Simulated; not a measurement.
```
Zr O
1.0
     5.21645    0.00000    0.00000
     0.00000    5.27076    0.00000
    -0.85892    0.00000    5.32431
Zr O
4 8
Direct
  0.27620 0.46030 0.70900
  0.72380 0.96030 0.79100
  0.72380 0.53970 0.29100
  0.27620 0.03970 0.20900
  0.06940 0.16850 0.84630
  0.93060 0.66850 0.65370
  0.93060 0.83150 0.15370
  0.06940 0.33150 0.34630
  0.44900 0.74410 0.97920
  0.55100 0.24410 0.52080
  0.55100 0.25590 0.02080
  0.44900 0.75590 0.47920
```

Space group P2₁/c; computed pressure about −8 GPa in this cell.

All numbers below come from an electronic-structure code, Kohn-Sham DFT of a periodic cell, r2SCAN, built-in PAW.

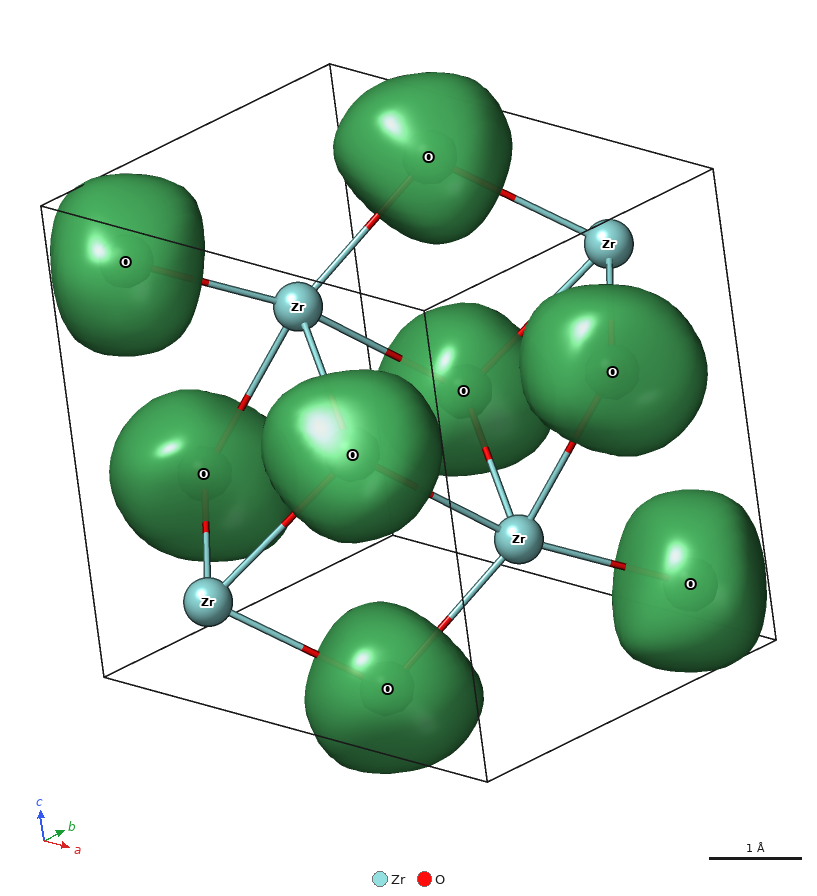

ZrO2. Isosurface of the ELF at 0.6 (green), seen at an oblique angle. Core shells and regions of very low density are left out. Sticks mark near contacts.

**What do the ELF domains correspond to?**

At this value the surface marks out eight regions wrapped around O (the valence shell of each), counted in one cell of 12 atoms. Any copies at cell faces, edges or corners count once.

Values along some short contacts:
Zr–O (2.08 Å): the ELF peaks at about 0.80 in the valence shell of O, 0.6 Å from its nucleus, and drops to about 0.20 between the two atoms (no localised pair shows between them). Zr–O (2.18 Å): the ELF peaks at about 0.85 in the valence shell of O, 0.6 Å from its nucleus, and drops to about 0.20 between the two atoms: no shared electron pair shows on this line.

**Does the calculation make it a metal, or give it a gap?**

It is gapped, with a Kohn–Sham gap of 4.0 eV at the computed k-points (the band edges may lie off the mesh, which would make the gap smaller).

Timing: the r2SCAN single point behind this (12 atoms in its input) took 26 s of wall time on 2 threads of Arm Neoverse V2, with a peak memory of 0.83 GiB. Launch command: `dft run input.yaml --threads 2 --pin off --max-ram 5120MiB --backend cpu --events-out ev --progress --plain --runs-dir out`. The host was shared with other jobs. The program was a development build.
